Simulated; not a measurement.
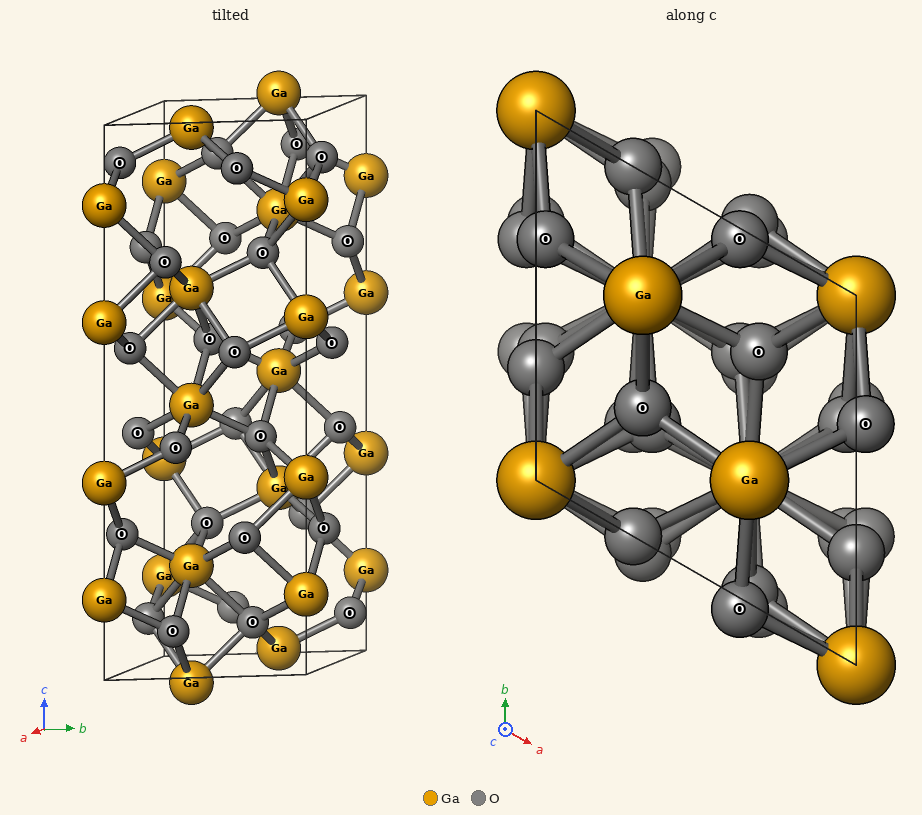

Drawn in the ball-and-stick manner and seen slightly off an axis and along the c axis. Lines trace the edges of the conventional unit cell.

Ga$_{2}$O$_{3}$, corundum, space group R-3c (No. 167), a = 4.985 Å, b = 4.985 Å, c = 13.442 Å, α = 90.00°, β = 90.00°, γ = 120.00°. It goes back to a structure listed in the Materials Project. Earlier steps of the study, as a rule a relaxation of our own, may have changed the cell and positions, so they can lie some per cent off the listed ones. An electronic-structure calculation with the program was run on it.

This one geometry was computed with an electronic-structure code (DFT, plane waves, PAW) at five levels of theory: PBE0, HSE06, PBE, PBE with spin-orbit coupling and r2SCAN. It was relaxed beforehand with r2SCAN.

> Which level gives the highest pressure at this volume, and what does that say about its equilibrium volume?

Highest: PBE (9.4 GPa) and PBE with spin-orbit coupling (9.4 GPa), which points to the largest equilibrium volume. Lowest, with the smallest volume: PBE0 (-0.5 GPa), HSE06 (-0.3 GPa) and r2SCAN (0.0 GPa). Levels within 0.5 GPa of each other can't be told apart.

> How does the band gap change with the level of theory?

PBE: a gap of 2.85 eV, indirect; PBE with spin-orbit coupling: a gap of 2.85 eV, indirect; r2SCAN: a gap of 3.55 eV, indirect; HSE06: a gap of 4.62 eV, indirect; PBE0: a gap of 5.34 eV, indirect.

> Collect the results in a table.

| level | cutoff (eV) | k-mesh of the run's cell | gap (eV) | pressure (GPa) |
| --- | --- | --- | --- | --- |
| PBE0 | 420 | 4×4×4 | 5.34 | -0.5 |
| HSE06 | 420 | 4×4×4 | 4.62 | -0.3 |
| PBE | 420 | 6×6×6 | 2.85 | 9.4 |
| PBE with spin-orbit coupling | 420 | 6×6×6 | 2.85 | 9.4 |
| r2SCAN | 500 | 6×6×6 | 3.55 | 0.0 |

Gaps are taken on the k-mesh, the band path or extra points of each run.

Time and hardware: 5 timed runs behind this (inputs of 10 atoms) needed 9.6 s to 4.5 min of wall time each (median 57 s), on 4 threads of Intel Xeon at 2.5 GHz (Skylake/Cascade Lake). Of these: PBE band structure, 9.6 s; r2SCAN single point, 14 s; HSE06 single point, 4.1 min; PBE0 single point, 4.5 min. Launch command: `dft run input.yaml --threads 4 --pin off --max-ram 6451MiB --backend cpu --events-out ev --progress --plain --runs-dir out`. The times give a sense of scale, and aren't a controlled comparison. The hosts were shared with other jobs. The program was a development build.
